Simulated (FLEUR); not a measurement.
## Y: 7 runs along one coordinate

System: Y (1 atom in the cell).
Method: Kohn-Sham DFT of a periodic cell, PBE, all-electron, no spin polarisation (FLEUR MaX-R8.1 (later development tree)).

The 7 runs differ only in the geometry, by an even scaling of the cell at fixed fractional positions. The structure derives from a Materials Project entry.

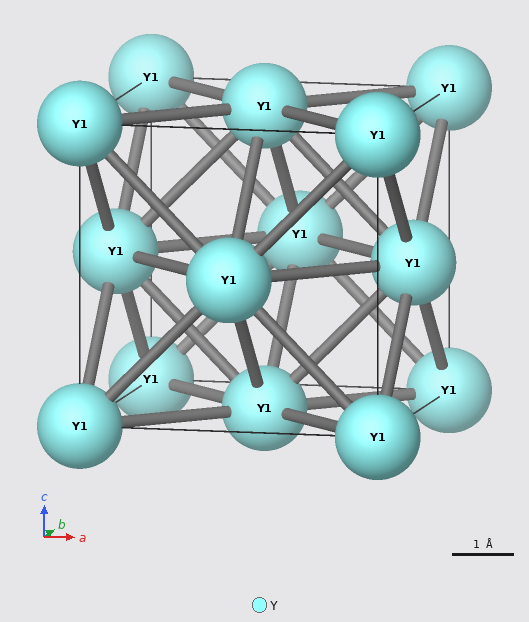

Figure 1. The structure of run 4 (ball-and-stick view of the cell 4 times as large as that of the calculation, set on its symmetry axes, seen slightly off an axis; atoms are numbered from 1 in the order of the input).

**Input of run 4**
```
<?xml version="1.0" encoding="UTF-8" standalone="no"?>
<fleurInput fleurInputVersion="0.39">
   <comment>
      Y                                                                                                   
   </comment>
   <calculationSetup>
      <cutoffs Kmax="3.8" Gmax="11.8" GmaxXC="11.8" numbands="0"/>
      <scfLoop itmax="60" minDistance="0.00001" maxIterBroyd="15" imix="Anderson" alpha="0.05" precondParam="0.0" spinf="2.0" sdNocoIR="T"/>
      <coreElectrons ctail="T" frcor="F" kcrel="0" coretail_lmax="0"/>
      <xcFunctional name="pbe" relativisticCorrections="F"/>
      <magnetism jspins="1"/>
      <soc l_soc="F" theta="0.0" phi="0.0" spav="F"/>
      <expertModes spex="0" secvar="F"/>
      <geometryOptimization l_f="T" forcealpha="1.0" forcemix="BFGS" epsdisp="0.0005" epsforce="0.0002"/>
      <ldaU l_linMix="F" mixParam="0.05" spinf="1.0"/>
   </calculationSetup>
   <cell>
      <bzIntegration valenceElectrons="11.0" mode="hist" fermiSmearingEnergy="0.00183747">
         <kPointListSelection listName="default-1"/>
         <!-- k-points included here -->
         <xi:include xmlns:xi="http://www.w3.org/2001/XInclude" href="kpts.xml"> </xi:include>
      </bzIntegration>
      <!-- symmetry operations included here -->
      <xi:include xmlns:xi="http://www.w3.org/2001/XInclude" href="sym.xml"> </xi:include>
      <bulkLattice scale="1.0">
         <bravaisMatrix>
            <row-1>    0.0000000000000000     4.8225641780953170     4.8225641780953170</row-1>
            <row-2>    4.8225641780953170     0.0000000000000000     4.8225641780953170</row-2>
            <row-3>    4.8225641780953170     4.8225641780953170     0.0000000000000000</row-3>
         </bravaisMatrix>
      </bulkLattice>
   </cell>
   <atomSpecies>
      <species name="Yttrium (Y)" element="Y" atomicNumber="39">
         <mtSphere radius="2.66" gridPoints="879" logIncrement="0.014"/>
         <atomicCutoffs lmax="11" lnonsphr="8"/>
         <electronConfig flipSpins="F">
            <coreConfig>(1s1/2) (2s1/2) (2p1/2) (2p3/2) (3s1/2) (3p1/2) (3p3/2) (3d3/2) (3d5/2)</coreConfig>
            <valenceConfig>(4s1/2) (4p1/2) (4p3/2) (5s1/2) (4d3/2) (4d5/2)</valenceConfig>
            <stateOccupation state="(4d3/2)" spinUp="0.200000" spinDown="0.200000"/>
            <stateOccupation state="(4d5/2)" spinUp="0.300000" spinDown="0.300000"/>
         </electronConfig>
         <energyParameters s="5" p="5" d="4" f="4"/>
         <lo type="SCLO" l="0" n="4" eDeriv="0"/>
         <lo type="SCLO" l="1" n="4" eDeriv="0"/>
         <lo type="SCLO" l="1" n="4" eDeriv="1"/>
         <lo type="SCLO" l="2" n="4" eDeriv="2"/>
         <lo type="SCLO" l="3" n="4" eDeriv="2"/>
      </species>
   </atomSpecies>
   <atomGroups>
      <atomGroup species="Yttrium (Y)">
         <relPos label="                   1">.0000000000 .0000000000 .0000000000</relPos>
         <force calculate="T" relaxXYZ="TTT"/>
      </atomGroup>
   </atomGroups>
   <output dos="F" band="F" slice="F">
      <checks vchk="F" cdinf="F"/>
      <bandDOS minEnergy="-.5*Htr" maxEnergy="0.5*Htr" sigma="0.015" storeEVData="T"/>
      <vacuumDOS vacdos="F" integ="F" star="F" nstars="0" locx1="0.0" locy1="0.0" locx2="0.0" locy2="0.0" nstm="0" tworkf="0.0"/>
      <unfoldingBand unfoldBand="F" supercellX="1" supercellY="1" supercellZ="1"/>
      <plotting iplot="0" polar="F">
         <plot TwoD="T" vec1="  1.0  0.0  0.0" vec2="  0.0  1.0  0.0" vec3="  0.0  0.0  1.0" zero="  0.0  0.0  0.0" file="plot"/>
      </plotting>
      <chargeDensitySlicing numkpt="0" minEigenval="0.0" maxEigenval="0.0" nnne="0" pallst="F"/>
      <specialOutput eonly="F"/>
      <moessbauerParams electricFieldGradient="T" isomerShift="T" coreHyperfine="T" valenceHyperfine="T"/>
      <magneticCircularDichroism mcd="F" energyLo="-10.0" energyUp="0.0"/>
   </output>
  <!-- We include the file relax.xml here to enable relaxations (see documentation) -->
  <xi:include xmlns:xi="http://www.w3.org/2001/XInclude" href="relax.xml"> <xi:fallback/> </xi:include>
</fleurInput>
```

Command:
```bash
inpgen -f crystal.txt -profile fastHighL; fleur_MPI
```

Lattice vectors (Å) and fractional positions of run 4:
```
   0.000000    2.551991    2.551991
   2.551991    0.000000    2.551991
   2.551991    2.551991    0.000000
Y   0.000000  0.000000  0.000000
```

Run 2 has the same physical settings and fractional positions; its lattice vectors (Å) are:
```
   0.000000    2.517500    2.517500
   2.517500    0.000000    2.517500
   2.517500    2.517500    0.000000
```

**Results, with one run withheld**

| run | volume per atom (Å³) | free energy per atom, from the lowest run given (meV) |
| --- | --- | --- |
| 1 | 31.246 | 6.42 |
| 2 | 31.911 | ? |
| 3 | 32.576 | 0.00 |
| 4 | 33.240 | 1.85 |
| 5 | 33.905 | 6.75 |
| 6 | 34.570 | 14.44 |
| 7 | 35.235 | 24.70 |

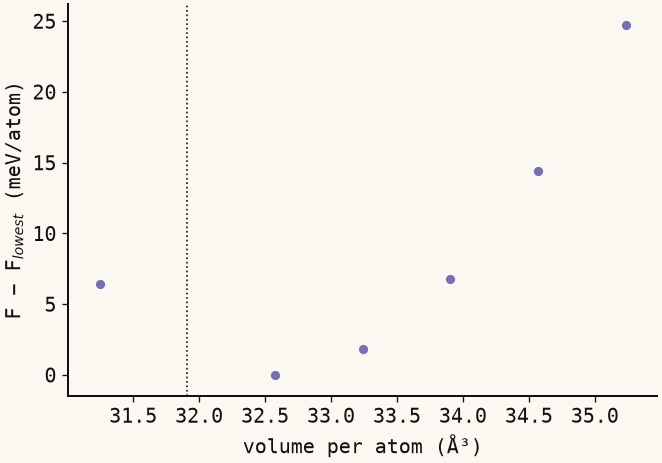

Figure 2. Free energy per atom of the runs given; the dotted line marks run 2.

Estimate the energy of run 2 from the others.

A cubic polynomial in V^(−2/3) (the Birch–Murnaghan form), fitted to the 6 runs given, misses them by at most 0.01 meV per atom. With x = V^(−2/3) − 0.09638 Å⁻², it reads F = 2.8976 − 3311.7 x + 9.4987e+05 x² − 4.7203e+06 x³ (meV per atom). At run 2 it gives 1.42 meV per atom, and the run itself gives 1.41. The fit has its minimum at 32.523 Å³ per atom, where V d²F/dV² gives 39 GPa: the bulk modulus at this level, since symmetry fixes the shape and the positions.

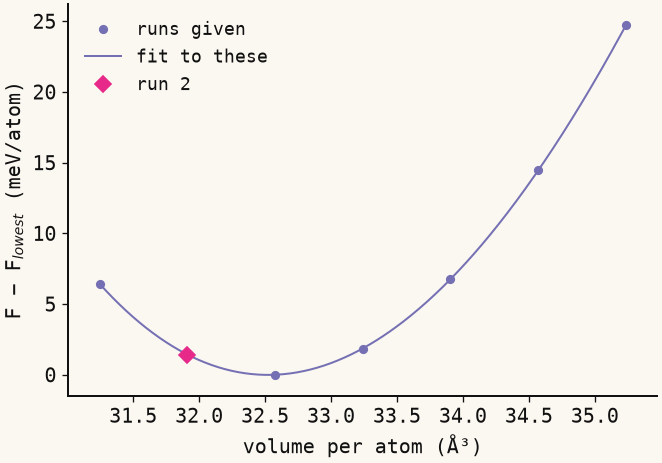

Figure 3. The fit and the withheld run.

**Output (run 2)**
```
Welcome to FLEUR        (www.flapw.de)
      MaX-Release 8.1          (www.max-centre.eu)

 ========== k-point set info ==========
 Selected k-point list: default-1
 k-point list type: mesh
 9 x 9 x 9
 Number of k points: 35

 ------------Calculation Setup---------------------------
 Number of MPI-tasks      :            1
 Number of PE/node        :            1
 Number of OMP-threads    :            1
 Most efficient MPI parallelization for:
           1           5           7          35
 Additional eigenvalue parallelization possible
 Number of basis functions:          241
 Approximate size of matrices (H+S) per k-point:         0.001 GB
 --------------------------------------------------------

 Iteration:     1   Distance:       1.93457612 me/bohr^3

 Iteration:     2   Distance:       1.81250169 me/bohr^3

 Iteration:     3   Distance:       0.72509710 me/bohr^3

 Iteration:     4   Distance:       0.17304212 me/bohr^3

 Iteration:     5   Distance:       0.10553192 me/bohr^3

 Iteration:     6   Distance:       0.01635425 me/bohr^3

 Iteration:     7   Distance:       0.02149185 me/bohr^3

 Iteration:     8   Distance:       0.00191911 me/bohr^3

 Iteration:     9   Distance:       0.00013301 me/bohr^3

 Iteration:    10   Distance:       0.00007715 me/bohr^3

 Iteration:    11   Distance:       0.00000967 me/bohr^3

 ********************************************************************
 Run finished successfully
 Stop message:
   all done
 ********************************************************************
```

Wall-clock times: PBE equation of state (6 runs), 8.7 to 10 s each; PBE single point, 14 s. They ran on one thread of Arm Neoverse V2. The times give a sense of scale, and aren't a controlled comparison. The hosts were shared, so the times are rough.
